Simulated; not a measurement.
# Run report: Si₄C₄F, geometry relaxation (part 1 of 3)

The run: geometry relaxation of Si₄C₄F (slab, 9 atoms in the cell). Method and program: DFT PBE, scalar-relativistic, plane waves, PAW, PAW set soft_1, spin-polarised.

The structure derives from an entry of the Crystallography Open Database. The input holds or restrains some coordinates. Forces given for the steps count only the free coordinates. Figures and captions count atoms from 1; the log counts them from 0 in places.

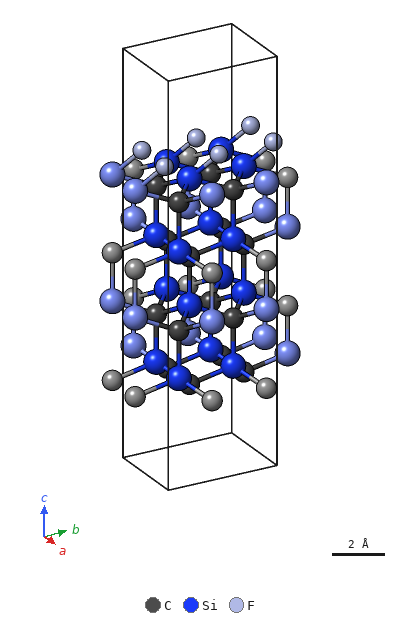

**Figure 1.** The starting structure (ball-and-stick view of the 2 × 2 repeat of the cell, with the vacuum cut short, seen slightly off an axis; neighbours outside the cell are drawn fainter). An atom can appear more than once, as a periodic image.

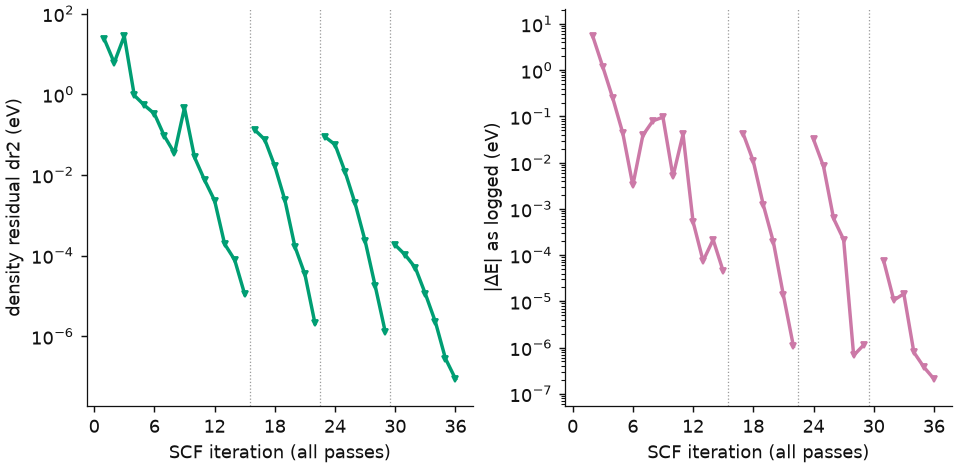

**Figure 2.** Convergence of the self-consistent field: density residual dr2 and size of the energy change against the SCF iteration. The dotted lines part the SCF passes of the relaxation: geometry steps, rejected trials and re-solves on a re-selected basis. The passes take 15, 7, 7 and 7 iterations.

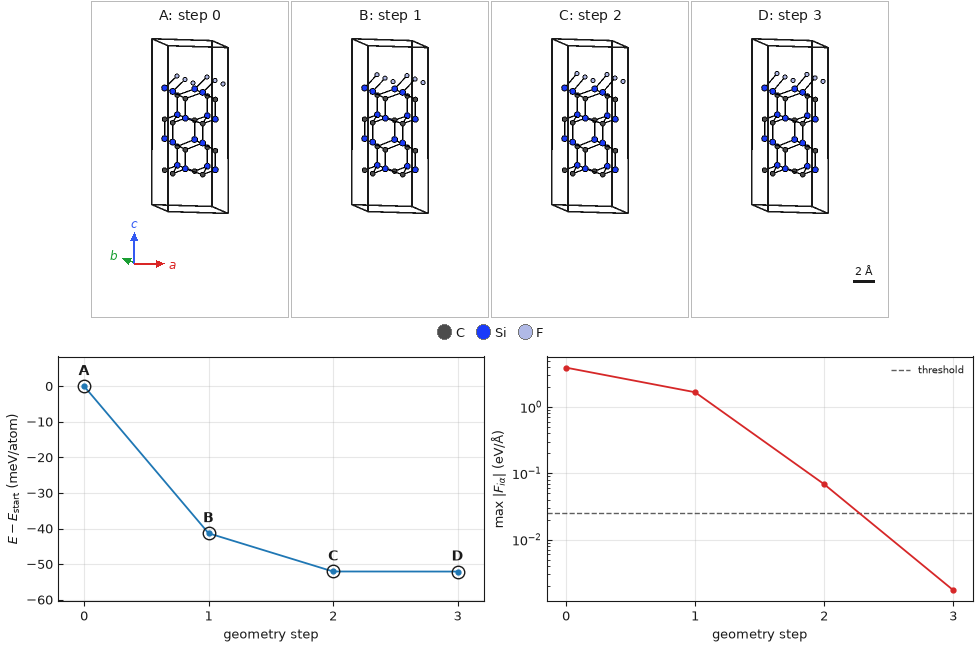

**Figure 3.** Frames of the restrained relaxation (ball-and-stick view of the 2 × 2 repeat of the cell, with the vacuum cut short, seen slightly off an axis) above the curves, on which the letters mark them (the first geometry is step 0 here and step 1 in the log).

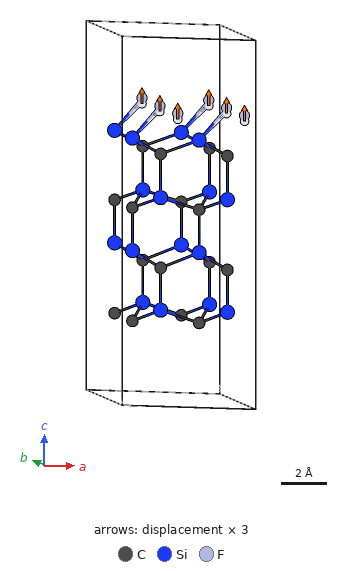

**Figure 4.** Start (faint) and end (solid) with the displacements as orange arrows, magnified 3 times (ball-and-stick view of the 2 × 2 repeat of the cell, with the vacuum cut short, seen slightly off an axis). The energy falls by 52.1 meV per atom in 3 geometry steps. The largest force component goes from 3.9 to 0.0017 eV/Å. F9 moves most: 0.25 Å. C and Si stay in place. The lattice vectors keep their values. Among the contacts that change: Si8–F9 1.769 → 1.941 Å. Among the angles that change: C7–Si8–F9 156.1° → 150.8°, C7–Si8–F9 73.3° → 77.1°, C7–Si8–F9 87.3° → 89.8°. (Atoms are counted from 1 in the order of the input.)

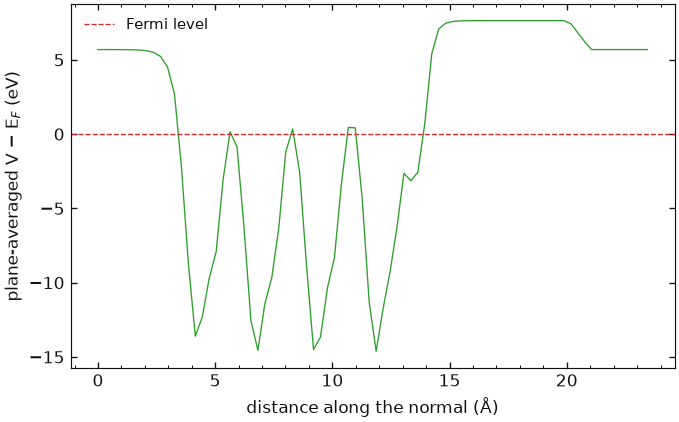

**Figure 5.** Plane average of the electrostatic potential energy of an electron across the cell, from the Fermi level. The vacuum level lies 7.64 eV above the Fermi level on the upper side and 5.69 eV on the lower.

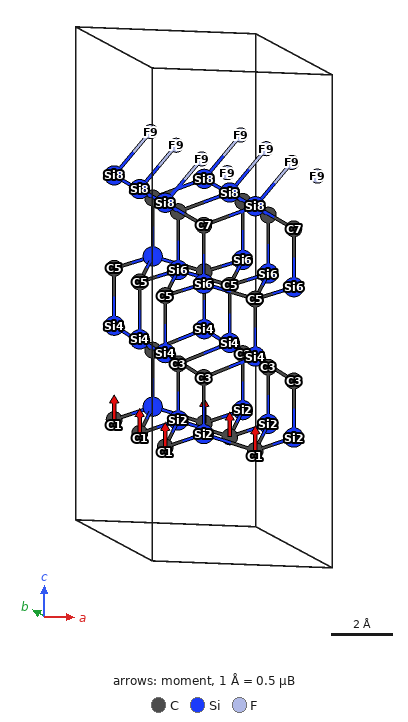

**Figure 6.** Magnetic moments of the sites as red arrows (ball-and-stick view of the 2 × 3 repeat of the cell, with the vacuum cut short, seen slightly off an axis; atoms are numbered from 1 in the order of the input); small moments hardly show. The run is collinear, so the axis drawn is arbitrary. Site moments: C1 (0.43 μB); C3 (0.08 μB). They are counted near the atoms and needn't add up to the moment of the cell.

The input and output of the run follow.

### Input file
```yaml
crystal:
  lattice:
    - [3.0920147208, 0.0, 0.0]
    - [-1.5460073604, 2.6777632971, 0.0]
    - [0.0, 0.0, 23.7337106667]
  atoms:
    - { symbol: C, position: [0.3333333333, 0.6666666667, 0.1685366463] }
    - { symbol: Si, position: [0.6666666667, 0.3333333333, 0.1950728568] }
    - { symbol: C, position: [0.6666666667, 0.3333333333, 0.2754272413] }
    - { symbol: Si, position: [0.3333333333, 0.6666666667, 0.3019634518] }
    - { symbol: C, position: [0.3333333333, 0.6666666667, 0.3835926047] }
    - { symbol: Si, position: [0.6666666667, 0.3333333333, 0.4085741933] }
    - { symbol: C, position: [0.6666666667, 0.3333333333, 0.4915765751] }
    - { symbol: Si, position: [0.3333333333, 0.6666666667, 0.5154571419] }
    - { symbol: F, position: [0.8333333333, 1.0, 0.5629791042], spin: 1.0 }
basis:
  ecutwfc: 420
kpoints:
  mp_grid: { grid: [9, 9, 1] }
hamiltonian:
  xc: pbe
  pseudopotentials: { kind: paw, paw: { folder: soft_1 } }
scf:
  occupations: { method: gaussian, width: 0.05 }
output:
  forces: true
  eigenvalues: true
  populations: true
magnetization:
  spin_polarized: true
relax:
  adjacent_minimum: "off"
  f_tol: 0.025
  max_steps: 16
  constraints: [{ sites: [0, 1, 2, 3, 4, 5, 6, 7] }, { sites: [8], fix: xy }]
efield:
  axis: 3
  dipole_correction: true
  ramp_width: 0.04
```

Launched with:
```bash
dft run input.yaml --threads 1 --pin off --max-ram 3072MiB --backend cpu --events-out ev --progress --plain --runs-dir out
```

### Log
```
Engine: dft, x86_64-unknown-linux-gnu
Pseudopotentials: kind: paw
Pseudopotential: C, paw, valence charge 4, recommended cutoff 420 eV (normal), [file]
Pseudopotential: Si, paw, valence charge 4, recommended cutoff 420 eV (normal), [file]
Pseudopotential: F, paw, valence charge 7, recommended cutoff 420 eV (normal), [file]
Functional definition: PBE
  parameter kappa = 0.804
  parameter beta = 0.06672455060314922
  exchange = pbe_x(kappa = kappa, mu = beta*pi^2/3)
  correlation = pbe_c(beta = beta)
Crystal: 9 atoms, lattice volume = 196.508 Å³
Basis set: ecut = 420 eV, 3799 PW (Γ), exchange–correlation on 48×48×320 points (8 copies of the dense FFT grid, shifted against one another)
Bands: 29, of which v1, the nominal top of the filled ones, is band 20 counted from 1 (19 counted from 0)
Symmetry: 1 space group operations
k-points: 41 of 81 (time reversal used)
Non-local potential: C, projectors of the file, l = 0: 2, l = 1: 2, l = 2: 1
Non-local potential: Si, projectors of the file, l = 0: 2, l = 1: 2, l = 2: 1
Non-local potential: F, projectors of the file, l = 0: 2, l = 1: 2, l = 2: 1
PAW form: soft (Blöchl's): semilocal exchange-correlation on the pseudo side does not see the compensation charge
PAW one-centre angular grid: C, 110 points (default); XC on 64 Gauss nodes
PAW one-centre angular grid: Si, 110 points (default); XC on 64 Gauss nodes
PAW one-centre angular grid: F, 110 points (default); XC on 64 Gauss nodes
Initial density: superposition of atomic densities (neutral atoms: chi_scale 0, normalization atom)
Starting moments: Σ|m| = 1 μB on 1 of 9 sites
Initial wavefunctions: pseudopotential atomic-orbital guess
Functional: x = pbe(κ = 0.804, μ = 0.2195149727645171), c = pbe(β = 0.06672455060314922)
SCF iter   1: F=—  HF=-4360.632705 eV  |F-HF|=—  |Δ(HF+E_count)|=         —  Δρ=6.04e-2 (↑5.01e-2 ↓6.04e-2)  dr2=2.36e1  dr2_m=1.07e0  M=0.004 μB ∫|m|=0.180 μB  β_m=0.30  ethr=3.10e-3  p=-0.000 e·Å  D=-1.20e-7 V/Å  ΔV_dip=0.00 eV  dr2_dipole=2.05e-5  V_vac-E_F(+/−)=9.39/9.39 eV  ⟨swp⟩=10.3  Hψ=16812  notcnv=0  defer=14
efield: sawtooth ramp at fractional position 0.8458 (placed from the atoms, in the widest stretch of the axis that holds none; the zero of the levels goes with the place), width 0.0400; the density the first Hamiltonian is built on has a dipole p = -0.000 e·Å; the dipole correction subtracts the counter field D = -1.20e-7 V/Å, which shifts the + side's vacuum level by +0.00 eV against the − side's; the planar-averaged density in the ramp window peaks in size at 1.7e-7 e/Å³
preconditioner: auto → LDOS  [metal: Δε(μ)=0.002 eV  Ē_g=12.338 eV  σ=0.050 eV  W_gap=0.03  n_scr=14 (ndim 8)  ℏωp=16.1 eV  f_vac=0.476  D(μ)=5.02/eV (n_scr^D=16)]
spin=Collinear: LDOS preconditioning applied to the charge; magnetization (m = ρ↑ − ρ↓) channel mixes plain (no charge-response kernel on spin).
SCF iter   2: F=—  HF=-4355.132926 eV  |F-HF|=—  |Δ(HF+E_count)|=    5.50e0  Δρ=3.27e-2 (↑2.93e-2 ↓3.27e-2)  dr2=6.06e0  dr2_m=5.74e-1  M=0.008 μB ∫|m|=0.148 μB  β_m=0.30  ethr=3.10e-3  p=0.119 e·Å  D=1.10e-1 V/Å  ΔV_dip=-2.60 eV  dr2_dipole=6.19e-2  V_vac-E_F(+/−)=6.22/8.82 eV  ⟨swp⟩=5.1  Hψ=6577  notcnv=0  defer=298  κ⁻¹=1.0e0(r=1)
preconditioner: auto → none  [insulator: Δε(μ)=0.056 eV  Ē_g=11.928 eV  σ=0.050 eV  W_gap=0.55  n_scr=14 (ndim 8)  ℏωp=16.1 eV  f_vac=0.477  D(μ)=5.85/eV (n_scr^D=16)  ε∞_Penn≈2.8]
SCF iter   3: F=—  HF=-4353.931622 eV  |F-HF|=—  |Δ(HF+E_count)|=    1.20e0  Δρ=2.48e-2 (↑2.48e-2 ↓1.95e-2)  dr2=2.78e1  dr2_m=2.59e-1  M=0.244 μB ∫|m|=0.304 μB  β_m=0.30  ethr=3.10e-3  p=0.014 e·Å  D=1.28e-2 V/Å  ΔV_dip=-0.30 eV  dr2_dipole=1.53e1  V_vac-E_F(+/−)=6.72/7.03 eV  ⟨swp⟩=3.3  Hψ=5566  notcnv=0  defer=347  κ⁻¹=1.3e-1(r=2)
SCF iter   4: F=—  HF=-4353.682547 eV  |F-HF|=—  |Δ(HF+E_count)|=   2.49e-1  Δρ=1.43e-2 (↑1.43e-2 ↓1.25e-2)  dr2=9.37e-1  dr2_m=1.88e-1  M=0.145 μB ∫|m|=0.228 μB  β_m=0.30  ethr=3.10e-3  p=0.171 e·Å  D=1.58e-1 V/Å  ΔV_dip=-3.74 eV  dr2_dipole=4.30e-1  V_vac-E_F(+/−)=3.86/7.60 eV  ⟨swp⟩=4.6  Hψ=4422  notcnv=0  defer=290  κ⁻¹=4.8e-3(r=3)
SCF iter   5: F=—  HF=-4353.639034 eV  |F-HF|=—  |Δ(HF+E_count)|=   4.35e-2  Δρ=1.01e-2 (↑9.02e-3 ↓1.01e-2)  dr2=5.34e-1  dr2_m=1.22e-1  M=0.341 μB ∫|m|=0.404 μB  β_m=0.30  ethr=2.40e-3  p=0.126 e·Å  D=1.16e-1 V/Å  ΔV_dip=-2.76 eV  dr2_dipole=2.86e-1  V_vac-E_F(+/−)=4.27/7.02 eV  ⟨swp⟩=2.7  Hψ=3486  notcnv=0  defer=268  κ⁻¹=9.1e-4(r=4)
SCF iter   6: F=—  HF=-4353.642274 eV  |F-HF|=—  |Δ(HF+E_count)|=   3.24e-3  Δρ=9.13e-3 (↑7.95e-3 ↓9.13e-3)  dr2=3.29e-1  dr2_m=1.16e-1  M=0.608 μB ∫|m|=0.654 μB  β_m=0.30  ethr=1.37e-3  p=0.097 e·Å  D=8.92e-2 V/Å  ΔV_dip=-2.12 eV  dr2_dipole=1.74e-1  V_vac-E_F(+/−)=4.68/6.80 eV  ⟨swp⟩=3.9  Hψ=2738  notcnv=0  defer=265  κ⁻¹=3.6e-4(r=5)
SCF iter   7: F=—  HF=-4353.681516 eV  |F-HF|=—  |Δ(HF+E_count)|=   3.92e-2  Δρ=9.80e-3 (↑9.41e-3 ↓9.80e-3)  dr2=9.11e-2  dr2_m=1.63e-1  M=0.950 μB ∫|m|=0.982 μB  β_m=0.30  ethr=8.43e-4  p=0.067 e·Å  D=6.18e-2 V/Å  ΔV_dip=-1.47 eV  dr2_dipole=4.72e-2  V_vac-E_F(+/−)=5.00/6.47 eV  ⟨swp⟩=2.6  Hψ=3469  notcnv=0  defer=285  κ⁻¹=1.7e-4(r=6)
SCF iter   8: F=—  HF=-4353.761938 eV  |F-HF|=—  |Δ(HF+E_count)|=   8.04e-2  Δρ=7.93e-3 (↑7.24e-3 ↓7.93e-3)  dr2=3.45e-2  dr2_m=1.03e-1  M=0.996 μB ∫|m|=1.022 μB  β_m=0.41  ethr=2.34e-4  p=0.053 e·Å  D=4.87e-2 V/Å  ΔV_dip=-1.16 eV  dr2_dipole=2.16e-2  V_vac-E_F(+/−)=5.18/6.34 eV  ⟨swp⟩=3.9  Hψ=4292  notcnv=0  defer=288
Mixer restart at iter 8: flushing history
spin-set hold released at iteration 8 (site moments contracting): the magnetisation degrees of freedom join the quasi-Newton model from the next iteration; the mixer history was flushed
SCF iter   9: F=—  HF=-4353.858396 eV  |F-HF|=—  |Δ(HF+E_count)|=   9.65e-2  Δρ=5.67e-3 (↑5.67e-3 ↓3.83e-3)  dr2=4.61e-1  dr2_m=3.52e-2  M=0.963 μB ∫|m|=0.990 μB  β_m=0.50  ethr=8.85e-5  p=-0.012 e·Å  D=-1.10e-2 V/Å  ΔV_dip=0.26 eV  dr2_dipole=2.66e-1  V_vac-E_F(+/−)=6.13/5.87 eV  ⟨swp⟩=4.2  Hψ=5891  notcnv=0  defer=353  κ⁻¹=1.0e0(r=1)
density mixer auto → broyden: no gap read (density of states about μ 0.58 of a free-electron gas's, 14 screened modes)
SCF iter  10: F=—  HF=-4353.853347 eV  |F-HF|=—  |Δ(HF+E_count)|=   5.05e-3  Δρ=4.52e-3 (↑3.94e-3 ↓4.52e-3)  dr2=2.73e-2  dr2_m=3.17e-2  M=1.000 μB ∫|m|=1.027 μB  β_m=1.20  ethr=8.85e-5  p=0.044 e·Å  D=4.04e-2 V/Å  ΔV_dip=-0.96 eV  dr2_dipole=1.68e-2  V_vac-E_F(+/−)=5.14/6.10 eV  ⟨swp⟩=4.3  Hψ=4476  notcnv=0  defer=331  κ⁻¹=4.8e-3(r=2)
SCF iter  11: F=—  HF=-4353.894613 eV  |F-HF|=—  |Δ(HF+E_count)|=   4.13e-2  Δρ=5.01e-4 (↑3.91e-4 ↓5.01e-4)  dr2=7.46e-3  dr2_m=6.49e-5  M=1.000 μB ∫|m|=1.039 μB  β_m=1.20  ethr=6.99e-5  p=0.023 e·Å  D=2.16e-2 V/Å  ΔV_dip=-0.51 eV  dr2_dipole=3.86e-3  V_vac-E_F(+/−)=5.27/5.78 eV  ⟨swp⟩=3.5  Hψ=4611  notcnv=0  defer=330  κ⁻¹=1.5e-3(r=3)
SCF iter  12: F=—  HF=-4353.894084 eV  |F-HF|=—  |Δ(HF+E_count)|=   5.29e-4  Δρ=3.26e-4 (↑2.66e-4 ↓3.26e-4)  dr2=2.31e-3  dr2_m=2.03e-5  M=1.000 μB ∫|m|=1.039 μB  β_m=1.20  ethr=1.91e-5  p=0.018 e·Å  D=1.65e-2 V/Å  ΔV_dip=-0.39 eV  dr2_dipole=1.28e-3  V_vac-E_F(+/−)=5.37/5.76 eV  ⟨swp⟩=1.7  Hψ=2951  notcnv=0  defer=325  κ⁻¹=1.1e-4(r=4)
SCF iter  13: F=—  HF=-4353.894159 eV  |F-HF|=—  |Δ(HF+E_count)|=   7.49e-5  Δρ=1.70e-4 (↑1.70e-4 ↓1.67e-4)  dr2=1.93e-4  dr2_m=1.11e-6  M=1.000 μB ∫|m|=1.038 μB  β_m=1.20  ethr=5.91e-6  p=0.012 e·Å  D=1.14e-2 V/Å  ΔV_dip=-0.27 eV  dr2_dipole=4.33e-5  V_vac-E_F(+/−)=5.44/5.71 eV  ⟨swp⟩=2.1  Hψ=3211  notcnv=0  defer=323  κ⁻¹=4.9e-5(r=5)
SCF iter  14: F=—  HF=-4353.894375 eV  |F-HF|=—  |Δ(HF+E_count)|=   2.16e-4  Δρ=8.57e-5 (↑8.41e-5 ↓8.57e-5)  dr2=7.81e-5  dr2_m=4.85e-7  M=1.000 μB ∫|m|=1.038 μB  β_m=1.20  ethr=4.95e-7  p=0.010 e·Å  D=9.33e-3 V/Å  ΔV_dip=-0.22 eV  dr2_dipole=2.99e-5  V_vac-E_F(+/−)=5.47/5.69 eV  ⟨swp⟩=2.2  Hψ=3642  notcnv=0  defer=323  κ⁻¹=9.2e-6(r=6)
SCF iter  15: F=-4353.894413 eV  HF=-4353.894420 eV  |F-HF|=7.35e-6  |Δ(HF+E_count)|=   4.51e-5  Δρ=2.77e-5 (↑2.37e-5 ↓2.77e-5)  dr2=1.09e-5  dr2_m=1.30e-7  M=1.000 μB ∫|m|=1.037 μB  ethr=4.01e-8  p=0.011 e·Å  D=9.71e-3 V/Å  ΔV_dip=-0.23 eV  dr2_dipole=4.99e-6  V_vac-E_F(+/−)=5.46/5.69 eV  ⟨swp⟩=18.2  Hψ=19002  notcnv=0
SCF 1 converged in 15 iterations: F = -4353.894413 eV  dr2 = 1.09e-5
  greatest PAW one-centre occupation: 0.934 electrons in one spin orbital (limit 2), on the F atom at site 8 (counted from 0), in its partial waves of l = 0
relax step   1: F+E_penalty+E_count = -4353.89441301 eV  Δ(F+E_penalty+E_count) = +0.000e0 eV  max|allowed force component| = 3.928e0 eV/Å  Δτ_max = 0.0000 Å  (15 SCF iters, dr2 threshold 1.56e-5 eV, accepted)
Initial density: handed on by an earlier stage of this run
Starting moments: Σ|m| = 1 μB on 1 of 9 sites; this step starts from the density that it was given
Initial wavefunctions: those handed on with the density
iter 1 solved again at ethr=3.27e-4 eV; its pass at ethr=3.10e-3 eV (dr2=1.27e-1 eV) is discarded
```

Time and hardware: a run of the PBE relaxation behind this (9 atoms in its input) took 3.7 min of wall time on one thread of Arm Neoverse V2, with a peak memory of 0.66 GiB. The host was shared, and the program was a development build.
